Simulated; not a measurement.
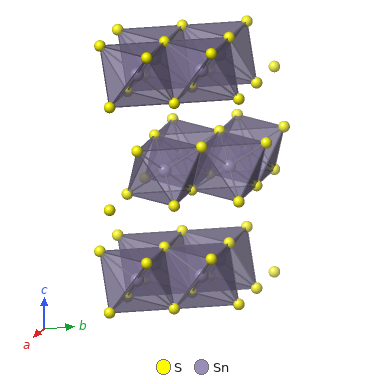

System: Cu on a slab of content SnS₂. The picture shows the clean slab (repeated in the plane, vacuum cut away).

Structure:
```
CELL_PARAMETERS angstrom
3.66850 0.00000 0.00000
-1.83430 3.17700 0.00000
0.00000 0.00000 31.61060
ATOMIC_POSITIONS crystal
S 0.00000 0.00000 0.26890
Sn 0.66667 0.33333 0.31573
S 0.33333 0.66667 0.36247
S 0.00000 0.00000 0.45321
Sn 0.33333 0.66667 0.50000
S 0.66667 0.33333 0.54679
S 0.00000 0.00000 0.63786
Sn 0.66667 0.33333 0.68470
S 0.33333 0.66667 0.73155
```

How it was computed, with an electronic-structure code: adsorption at several starting sites on a slab cut from the named crystal, one adsorbate a surface cell, the lower planes held, the adsorption energy counts from the clean slab and the free, spin-polarised adsorbate, negative where bound, plane waves with PAW datasets, Γ-centred k mesh. Level: PBE with D3(BJ), collinear spin.

crystal formula SnS2; crystal space group number 186; Miller index h 0; Miller index k 0; Miller index l 1; top plane S; bottom plane S; planes 9; surface cell (1, 1); slab thickness as cut 14.61 Å; vacuum 17 Å; surface area 11.65 Å²; wave cutoff 420 eV; k mesh 9×9×1; occupations Gaussian; smearing width 0.05 eV; boundary dipole corrected; adsorbate Cu.

Sites are named by a rule of distances and placed in fractions of the cell vectors a and b; the slab's top layers relax too; key: 1 = top site at (0.33, 0.67); 2 = hollow site at (0.00, 0.00).

Predict the adsorption energy of each starting site.

Among these starts the lowest is no. 2, at −3.383 eV; no. 1 is 1.505 eV higher.

```
starting site  adsorption energy (eV)  height over highest slab atom (Å)  dipole change (e Å)
        no. 1                  -1.878                              2.156                0.053
        no. 2                  -3.383                              0.420                0.064
```

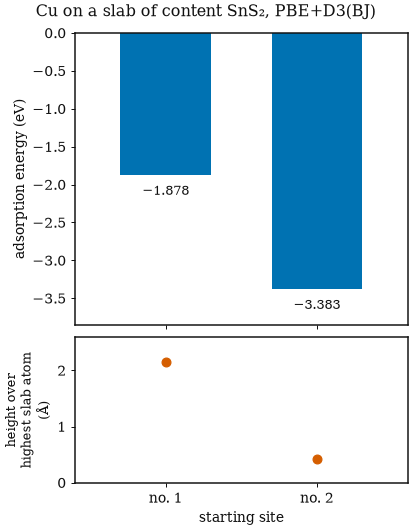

Note: odd k mesh can miss points on the zone edge; starting moments lost; xc potential rough in thin density.

Cost: 3 timed runs behind this (PBE+D3(BJ) relaxation; inputs of 9 to 10 atoms) took 1.9 to 11 min of wall time each, on 2 threads of Intel Xeon at 2.5 GHz (Skylake/Cascade Lake). Launch command: `dft run input.yaml --threads 2 --pin off --max-ram 5120MiB --backend cpu --events-out ev --progress --plain --runs-dir out`. The hosts were shared with other jobs. The program was a development build.
